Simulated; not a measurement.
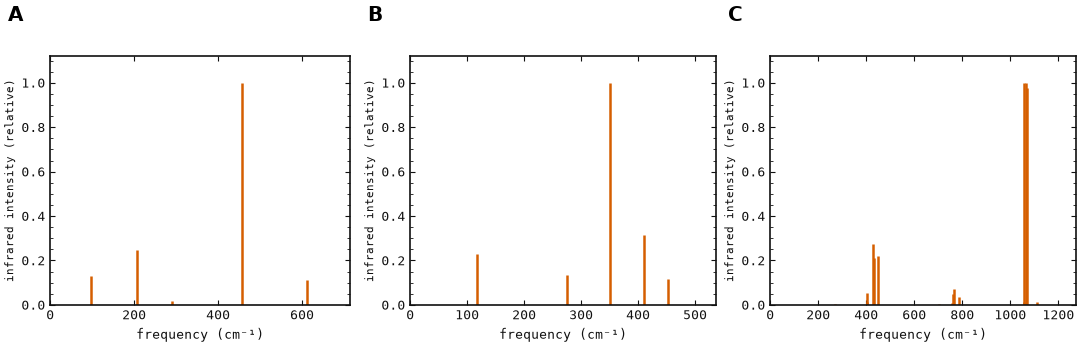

Each panel shows the infrared spectrum of the zone-centre phonons for one of these solids: MgF₂, Pa-3 (No. 205), 10.1 Å³/atom; SiO₂, Ama2 (No. 40), 15.4 Å³/atom; SnO₂, Pa-3 (No. 205), 11.1 Å³/atom.

Computed with an electronic-structure code: perturbation theory at the zone centre of a relaxed insulator, optical modes (intensities summed over a level), dielectric tensors and Born charges, a negative frequency is imaginary, spin-unpolarised plane waves. Level: PBEsol.

### Match the panels to the solids.

A is SnO₂ (strongest line at 457.8, highest clear line at 611.0 cm⁻¹); B is MgF₂ (strongest line at 350.5, highest clear line at 452.4 cm⁻¹); C is SiO₂ (strongest line at 1066.6, highest clear line at 1069.5 cm⁻¹).

For MgF₂, limits of the calculation: empty bands loosely converged; reference bands not vouched for.

For SiO₂, limits of the calculation: empty bands loosely converged; reference bands not vouched for.

For SnO₂, limits of the calculation: empty bands loosely converged; response not fully shown to be converged on the k mesh; reference bands not vouched for.

Timing: 3 timed runs behind this (PBEsol phonon) needed 18 to 66 s of wall time each, on one NVIDIA H100 GPU, with 2 threads of AMD EPYC 7R13 (Zen 3). The hosts were shared with other jobs. The program was a development build.
